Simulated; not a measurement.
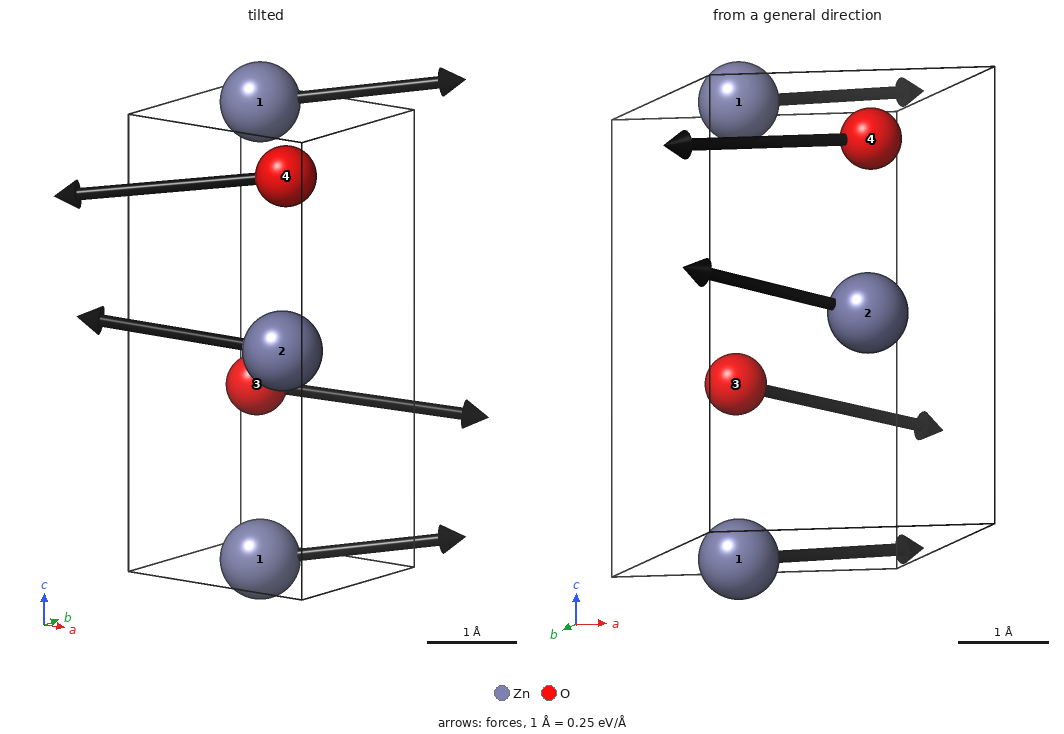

View slightly off an axis and from a general direction, drawn as a spheres-only model. Lines trace the edges of the simulation cell. The arrows are the computed forces on the atoms.

System: ZnO. Theory: DFT r2SCAN, scalar-relativistic, plane waves, PAW. Numerical settings: an energy cutoff of 500 eV, Brillouin-zone sampling on a 12×12×6 mesh, Gaussian smearing of 0.05 eV, no spin polarisation.

Question: Are the atoms in equilibrium?

Answer: No. The atoms still feel forces of up to about 0.59 eV/Å, far above a usual threshold of 0.01 to 0.03 eV/Å.

Question: Identify the atom with the maximum force.

Answer: O3 and O4, about 0.59 eV/Å.

Question: What is the mean force per element?

Answer: Mean magnitudes: about Zn 0.5 eV/Å, O 0.59 eV/Å.

Its origin is a measured structure from the Crystallography Open Database. The cell was then strained or its atoms displaced on purpose. It was the input of a calculation with the program.

Timing: the r2SCAN single point behind this (4 atoms in its input) took 38 s of wall time on 2 threads of Arm Neoverse V1, with a peak memory of 0.71 GiB. The host was shared, and the program was a development build.
